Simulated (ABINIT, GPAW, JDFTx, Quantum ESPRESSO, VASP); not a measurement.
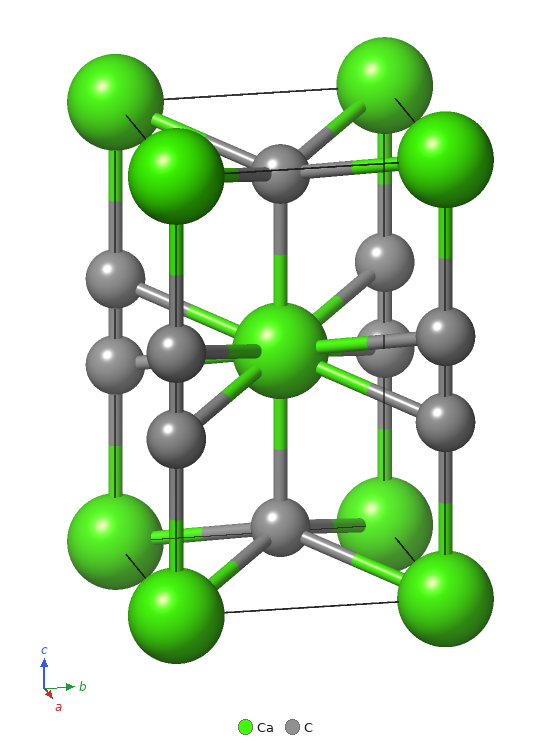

CaC2, space group I4/mmm (No. 139), a = 3.869 Å, b = 3.869 Å, c = 6.404 Å, α = 90.00°, β = 90.00°, γ = 90.00° (15.97 Å³/atom). View slightly off an axis, drawn as a ball-and-stick model. Thin lines show the conventional unit cell, with boundary atoms drawn in all their periodic places. The cell is a structure listed in the Materials Project. It needn't be the stable form of this composition.

The cell was scaled uniformly, at fixed shape and fractional positions, in five programs or potential sets. Alike in all runs: functional PBE; k mesh 10 × 10 × 10 on the run's cell of 3 atoms; occupations fermi-dirac, width 0.05 eV; no spin polarisation; no spin-orbit coupling.

Energies from ABINIT (JTH PAW PBE v2.0):

| volume (Å³/atom) | E − E(lowest point) (meV/atom) |
| --- | --- |
| 15.016 | 27.36 |
| 15.335 | 13.69 |
| 15.655 | 5.05 |
| 15.974 | 0.42 |
| 16.294 | 0.00 |
| 16.613 | 3.10 |
| 16.933 | 9.43 |

### Fit a third-order Birch-Murnaghan equation of state to these points.

V0 = 16.18 Å³/atom, B0 = 94.4 GPa and B0′ = 3.8. V0 lies 1.3 % above the volume of the cell as given.

The same fit in all programs:

| program | V0 (Å³/atom) | B0 (GPa) | B0′ |
| --- | --- | --- | --- |
| ABINIT (JTH PAW PBE v2.0) | 16.18 | 94.4 | 3.8 |
| Quantum ESPRESSO (SSSP 1.3 efficiency) | 16.15 | 93.2 | 3.8 |
| JDFTx (PseudoDojo 0.5 standard) | ? | ? | ? |
| GPAW (PAW data 1.2.1) | 16.20 | 92.9 | 3.8 |
| VASP (PBE potentials, release 64 Ca_sv, C) | 16.21 | 92.8 | 3.8 |

### Estimate the row of JDFTx (PseudoDojo 0.5 standard).

V0 = 16.13 Å³/atom, B0 = 93.0 GPa and B0′ = 3.8. The other rows span 16.15 to 16.21 Å³/atom and 92.8 to 94.4 GPa.

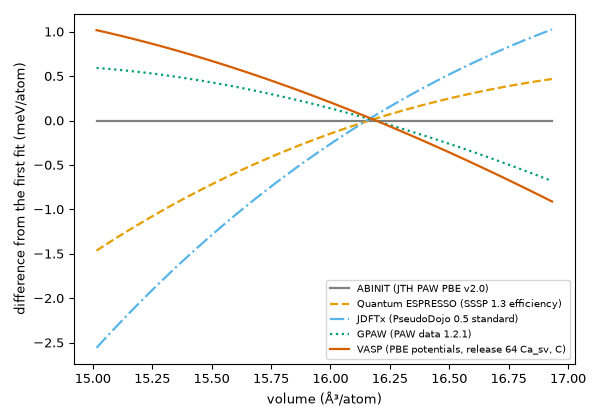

Each fitted curve, counted from its own minimum, less that of ABINIT (JTH PAW PBE v2.0). With one functional throughout, the spread comes from potentials, basis sets and numerical settings; B0′ is uncertain by a few tenths over so narrow a range.

Notes on single rows: ABINIT (JTH PAW PBE v2.0): the atomic spheres overlap.

Caveat: the cell was scaled at fixed shape and fractional positions, which overstates the stiffness of a crystal with free parameters, most of all of layers and chains.

Wall time of the runs with 3 atoms in the input, where recorded: PBE equation of state in Quantum ESPRESSO, 8.6 min on one thread. They ran on various Arm Neoverse and Intel Xeon processors. The times give a sense of scale. The hosts were shared with other jobs, which can slow a run. The version of Quantum ESPRESSO was 7.5.
